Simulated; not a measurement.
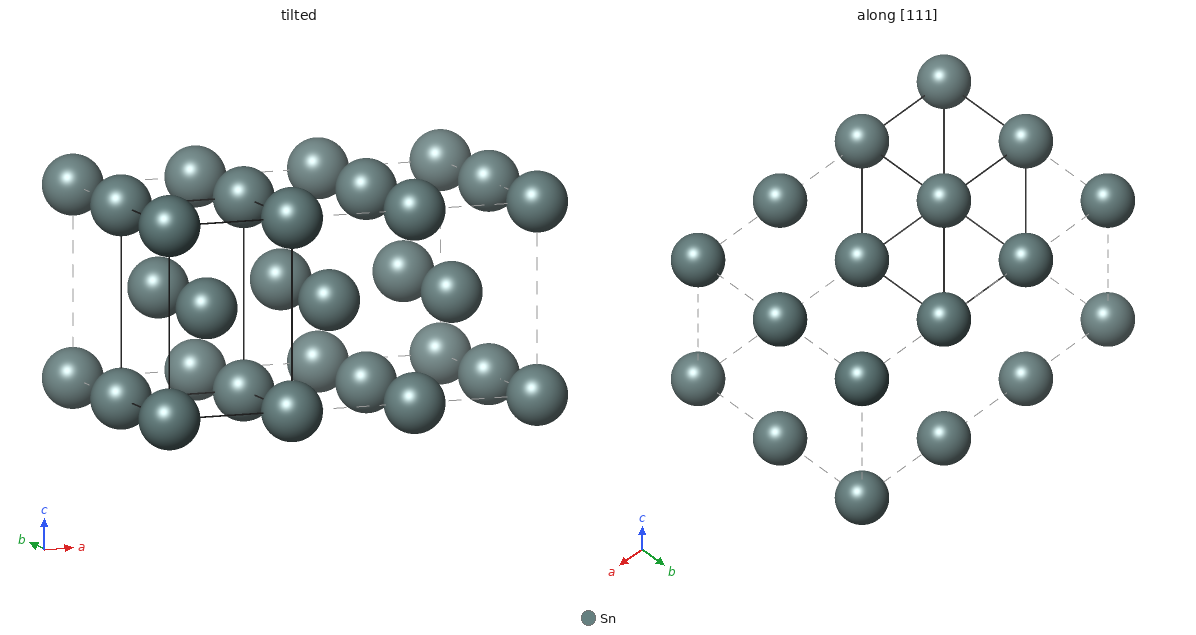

Structure drawing (spheres-only), viewed slightly off an axis and along [111]. Solid lines give the conventional unit cell, repeated here 3×2×1 times.

Explain the picture.

- The element is tin.
- Its lattice is body-centred tetragonal, its space group I4/mmm (No. 139).
- The cell holds two atoms.

The cell started as a structure as deposited in the Crystallography Open Database. Earlier steps of the study may have refined or changed the cell and positions. It went into a calculation with the program.

Cost: the run behind this took 60 s of wall time on one thread of Intel Xeon Platinum 8375C (Ice Lake), with a peak memory of 0.82 GiB. The host was shared, so the time is rough. The program was a development build.
